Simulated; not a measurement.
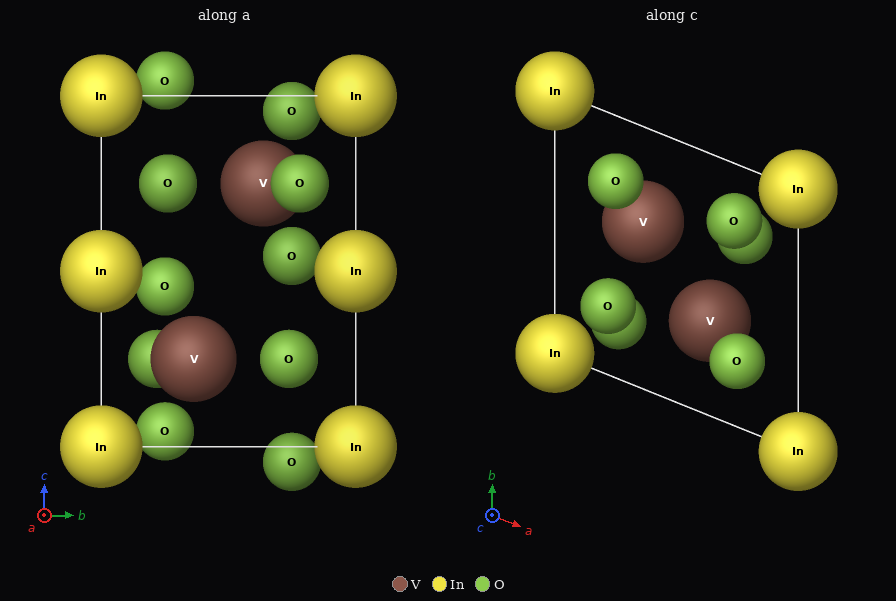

We look at a spheres-only model of the crystal along the a axis and along the c axis. Atoms at the boundary of the simulation cell (the box) are drawn once for each face, edge or corner they touch.

The program read this input:
```yaml
crystal:
  lattice:
    - [2.8825, -4.271, 0.0]
    - [2.8825, 4.271, 0.0]
    - [0.0, 0.0, 6.592]
  atoms:
    - { symbol: V, position: [0.63742, 0.36258, 0.25] }
    - { symbol: V, position: [0.36258, 0.63742, 0.75] }
    - { symbol: In, position: [0.0, 0.0, 0.0] }
    - { symbol: In, position: [0.0, 0.0, 0.5] }
    - { symbol: O, position: [0.7497, 0.2503, 0.0434] }
    - { symbol: O, position: [0.2503, 0.7497, 0.5434] }
    - { symbol: O, position: [0.2503, 0.7497, 0.9566] }
    - { symbol: O, position: [0.7497, 0.2503, 0.4566] }
    - { symbol: O, position: [0.7806, 0.738, 0.25] }
    - { symbol: O, position: [0.2194, 0.262, 0.75] }
    - { symbol: O, position: [0.738, 0.7806, 0.75] }
    - { symbol: O, position: [0.262, 0.2194, 0.25] }
basis:
  ecutwfc: 500
kpoints:
  mp_grid: { grid: [6, 6, 4] }
hamiltonian:
  xc: r2scan
scf:
  occupations: { method: gaussian, width: 0.02 }
output:
  forces: true
  stress: true
  eigenvalues: true
  populations: true
  write_density: true
  write_potential: true
  elf: true
  volumetric_format: npy
```
Run as:
```sh
dft run input.yaml --threads 2 --pin off --max-ram 3584MiB --backend cpu --events-out ev --progress --plain --runs-dir out
```

Calculation details: DFT r2SCAN, scalar-relativistic, plane waves, PAW; an energy cutoff of 500 eV, k-point mesh 6×6×4, Gaussian smearing of 0.02 eV, no spin polarisation.

**How large a gap does the method give, if there is one?**

An insulator at this level, with a gap of 3.52 eV on the k-mesh (the true edges may lie between mesh points, so the gap can be somewhat smaller).

**State the hydrostatic pressure.**

The computed pressure is -1.6 GPa (stretched: it would shrink). The stress isn't hydrostatic: its largest component is 2.6 GPa in size.

The model was built from a structure as deposited in the Crystallography Open Database. Earlier steps of the study may have refined or changed the cell and positions. The program was used for an electronic-structure calculation on it.

Cost: the r2SCAN single point behind this (12 atoms in its input) took 41 s of wall time on 2 threads of Arm Neoverse V1, with a peak memory of 0.96 GiB. The host was shared, and the program was a development build.
